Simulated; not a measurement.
Read the following structure.

```cif
data_structure
_symmetry_space_group_name_H-M 'P m -3 m'
_symmetry_Int_Tables_number 221
_cell_length_a 2.6294
_cell_length_b 2.6294
_cell_length_c 2.6294
_cell_angle_alpha 90.000
_cell_angle_beta 90.000
_cell_angle_gamma 90.000
_cell_volume 18.18
loop_
_atom_site_label
_atom_site_type_symbol
_atom_site_symmetry_multiplicity
_atom_site_Wyckoff_symbol
_atom_site_fract_x
_atom_site_fract_y
_atom_site_fract_z
_atom_site_occupancy
Be1 Be 1 a 0.00000 0.00000 0.00000 1
Ni1 Ni 1 b 0.50000 0.50000 0.50000 1
```

**Characterise the structure given above.**

It has the composition BeNi. It belongs to space group Pm-3m (No. 221) and has a primitive cubic lattice. This arrangement goes by the name caesium chloride (CsCl, B2) type. It has 2 atoms to the cell (1 Be, 1 Ni). Each Be atom has eight Ni in a cubic arrangement at 2.28 Å around it. Ni is coordinated by eight Be in a cubic arrangement at 2.28 Å. Some metal-metal contacts may not be counted. The bonds build a three-dimensional framework.

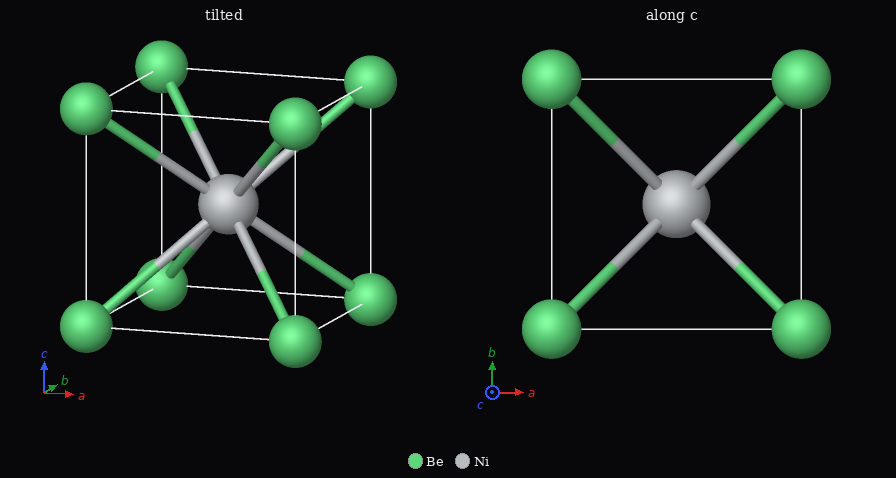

An orthographic ball-and-stick view of the structure, slightly off an axis and along the c axis. The frame is the conventional unit cell; atoms at its boundary are shown with their periodic copies.

The initial geometry was a structure listed in the Materials Project. The cell was then strained or its atoms displaced on purpose. It was run through an electronic-structure code as a DFT input.

At this level of theory the cell isn't at rest (stretched, at -10 GPa), so its distances can differ from those at equilibrium, the more so the softer the solid.

The run behind this (2 atoms in its input) took 13 s on one thread of Arm Neoverse V2. Command: `dft run input.yaml --threads 1 --pin off --max-ram 2048MiB --backend cpu --events-out ev --progress --plain --runs-dir out`. The host was shared with other jobs. The program was a development build.
